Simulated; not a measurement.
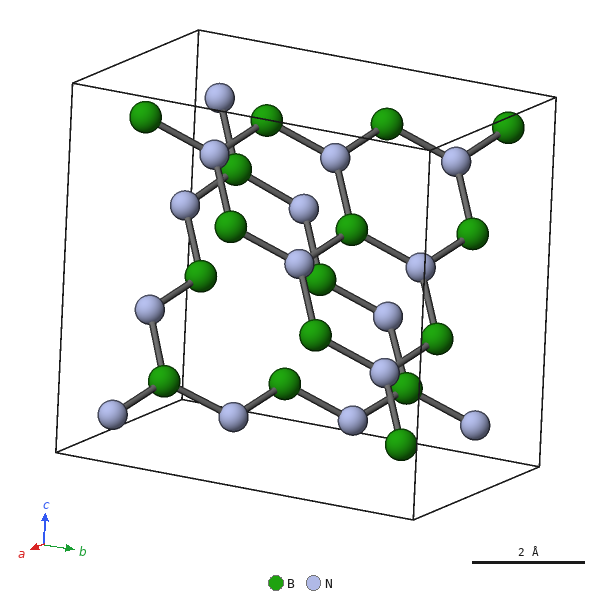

The image is a ball-and-stick drawing of a crystal, viewed slightly off an axis. Atoms at the boundary of the supercell (the box) are drawn once for each face, edge or corner they touch. The host is BN, in a cell of 32 sites, and the cell carries a charge of +2.

How does this supercell depart from the perfect host?

Answer. A nitrogen vacancy. Around the empty site lie three B at about 1.4 Å.

Electronic-structure method: DFT PBE+D3(BJ), scalar-relativistic, plane waves, PAW. Parameters: a 420 eV plane-wave basis, the zone sampled with 2×2×2 points, Gaussian smearing of 0.01 eV, collinear spins.

Is the defect magnetic?

Answer. Yes, a net moment of 1.0 μB per cell in this solution, though bands are partly filled on the k-mesh, so it needn't be a moment of the defect.

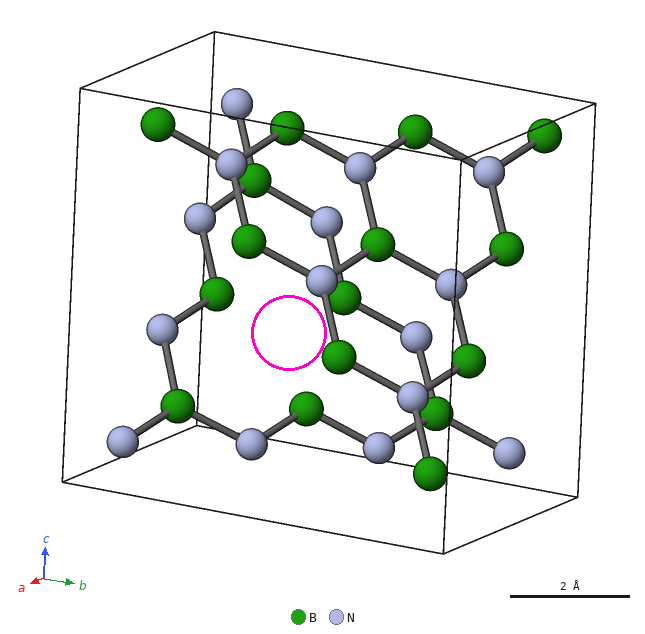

The same cell with a ring at the defect's site.

The atoms were relaxed in the host's cell with the program, DFT PBE+D3(BJ), scalar-relativistic, plane waves, PAW.

Run time: the PBE+D3(BJ) relaxation behind this (31 atoms in its input) needed 32 s (wall time) on 4 threads of AMD EPYC 7R43 (Zen 3), with a peak memory of 0.89 GiB. The machine was shared, so the time is rough. The program was a development build.
